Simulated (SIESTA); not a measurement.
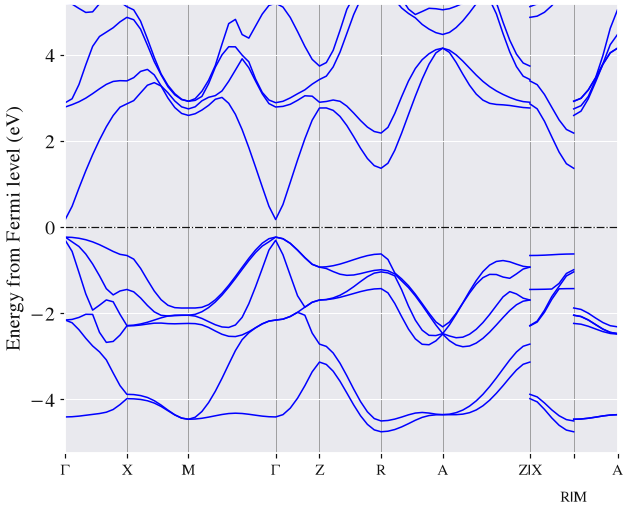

Band structure. Energies are counted from the Fermi level.

The SIESTA input:

```
SystemName                      Cd2TeSe
SystemLabel                     Cd2TeSe
NumberOfSpecies                 3
NumberOfAtoms                   4
%block ChemicalSpeciesLabel
  1  52 Te
  2  48 Cd
  3  34 Se
%endblock ChemicalSpeciesLabel

LatticeConstant                 1.0 Ang
%block LatticeVectors
     4.4998524900     0.0000000000     0.0000000000
     0.0000000000     4.4998524900     0.0000000000
     0.0000000000     0.0000000000     6.3264333400
%endblock LatticeVectors
AtomicCoordinatesFormat         Fractional
%block AtomicCoordinatesAndAtomicSpecies
     0.0000000000     0.0000000000     0.5000000000  1  Te
     0.0000000000     0.5000000000     0.2323151000  2  Cd
     0.5000000000     0.0000000000     0.7676849000  2  Cd
     0.5000000000     0.5000000000     0.0000000000  3  Se
%endblock AtomicCoordinatesAndAtomicSpecies

%block kgrid.MonkhorstPack
    6   0   0  0.0
    0   6   0  0.0
    0   0   4  0.0
%endblock kgrid.MonkhorstPack
XC.Functional                   LDA
XC.Authors                      PW92
PAO.BasisSize                   DZP
PAO.EnergyShift                 0.003 Ry
Mesh.Cutoff                     800 Ry
OccupationFunction              FD
ElectronicTemperature           0.05 eV
MaxSCFIterations                120
SCF.MustConverge                false
SCF.Mixer.Method                Pulay
SCF.Mixer.Weight                0.25
SCF.Mixer.History               8
SCF.DM.Tolerance                5.0e-05
SCF.H.Tolerance                 1.0e-03 eV
WriteForces                     true
Charge.Mulliken                 end
BandLinesScale                  ReciprocalLatticeVectors
%block BandLines
    1    0.000000   0.000000   0.000000  \Gamma
    9    0.000000   0.500000   0.000000  X
    9    0.500000   0.500000   0.000000  M
   13    0.000000   0.000000   0.000000  \Gamma
    6    0.000000   0.000000   0.500000  Z
    9    0.000000   0.500000   0.500000  R
    9    0.500000   0.500000   0.500000  A
   13    0.000000   0.000000   0.500000  Z
    1    0.000000   0.500000   0.000000  X
    6    0.000000   0.500000   0.500000  R
    1    0.500000   0.500000   0.000000  M
    6    0.500000   0.500000   0.500000  A
%endblock BandLines
%block PAO.Basis
  Te 4
  n=5 0 2
    5.613 0.000
  n=5 1 2
    7.253 0.000
  n=4 2 2
    3.260 0.000
  n=5 2 1
    7.253
  Cd 5
  n=4 0 2
    2.630 0.000
  n=5 0 2
    7.445 0.000
  n=4 1 2
    2.973 0.000
  n=5 1 1
    7.445
  n=4 2 2
    4.594 0.000
  Se 4
  n=4 0 2
    5.129 0.000
  n=4 1 2
    6.695 0.000
  n=3 2 2
    2.657 0.000
  n=4 2 1
    6.695
%endblock PAO.Basis
```

System: Cd$_{2}$TeSe, space group P-4m2 (No. 115), 4 atoms in the cell.

Level of theory: LDA, PseudoDojo 0.4 standard (LDA files), no spin polarisation, no spin-orbit coupling, 6×6×4 k mesh, Fermi-Dirac smearing of 0.05 eV; code SIESTA 5.4.2.

> Read off the fundamental gap and say whether it is direct.

The bands leave a gap. The gap along this path is 0.41 eV and direct: both edges lie at Γ.

> What are the direct gaps at R, Γ and A?

The direct gaps are 1.99 eV at R, 0.41 eV at Γ and 6.47 eV at A.

The basis of atomic orbitals isn't converged, which shifts gaps and empty levels. Spin-orbit coupling is left out, which matters for Te and Se. LDA, GGA and most meta-GGA functionals understate gaps. The cell is at −3 GPa in this functional and basis. The cell comes from a database of computed structures, and whether it is the stable form of this composition wasn't checked.

Cost: the LDA band structure behind this (4 atoms in its input) took 56 s of wall time on one thread of Intel Xeon 6975P-C (Granite Rapids). The command was `siesta < Cd2TeSe.fdf > Cd2TeSe.out 2>&1`. The host was shared with other jobs.
